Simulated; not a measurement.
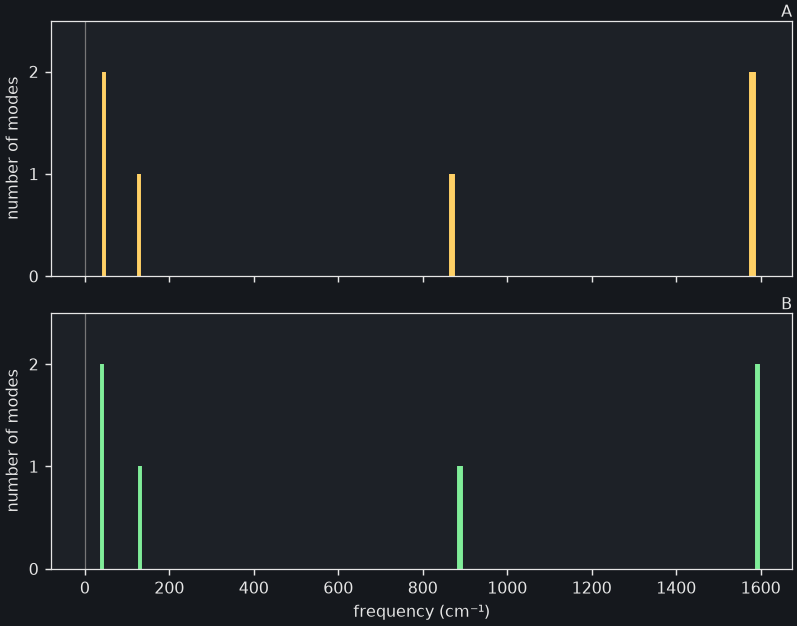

The figure compares two calculations of the zone-centre optical phonon frequencies (the three acoustic modes are left out). The first is for C, space group P6_3/mmc (No. 194).

The given structure:
```
C
1.0
     2.45548    0.00000    0.00000
    -1.22774    2.12651    0.00000
     0.00000    0.00000    6.72905
C
4
Direct
  0.00000 0.00000 0.00250
  0.00000 0.00000 0.50250
  0.33333 0.66667 0.00250
  0.66667 0.33333 0.50250
```

Method: harmonic phonon frequencies at the zone centre with atoms at rest in the given cell, without the long-range term of polar modes, the three translations left out, imaginary frequencies are negative; plane waves with PAW datasets, Γ-centred k mesh. Level: r2SCAN with D3(BJ), no spin polarisation.

- wave cutoff: 500 eV
- k mesh: 18×18×6
- occupations: Fermi–Dirac
- smearing width: 0.15 eV
- pressure: 0 GPa
- phonon method: linear response

In the second, the level changes from r2SCAN with D3(BJ) to PBEsol with D3(BJ), and the cell is that level's own (8.60 against 8.78 Å³/atom). The second calculation uses wave cutoff 420.0 eV.

Q: Which of A and B is the second calculation, and what did the change do?

A: A. The highest mode falls from 1594.9 to 1583.8 cm⁻¹ (−0.7 %) and the lowest optical mode rises from 41.7 to 45.1 cm⁻¹ (+8.2 %).

For r2SCAN with D3(BJ), limits of the calculation: dispersion damping borrowed; metal sensitive to the k mesh; symmetry narrowed by fft grid.

For PBEsol with D3(BJ), limits of the calculation: metal sensitive to the k mesh; symmetry narrowed by fft grid.

Wall times: PBEsol+D3(BJ) phonon run, 79 s; r2SCAN+D3(BJ) phonon run, 5.5 min. They ran on one thread of Arm Neoverse V1. Launch command: `dft run input.yaml --threads 1 --pin off --max-ram 3072MiB --backend cpu --events-out ev --progress --plain --runs-dir out`. The times give a sense of scale, and aren't a controlled comparison. The hosts were shared, so the times are rough. The program was a development build.
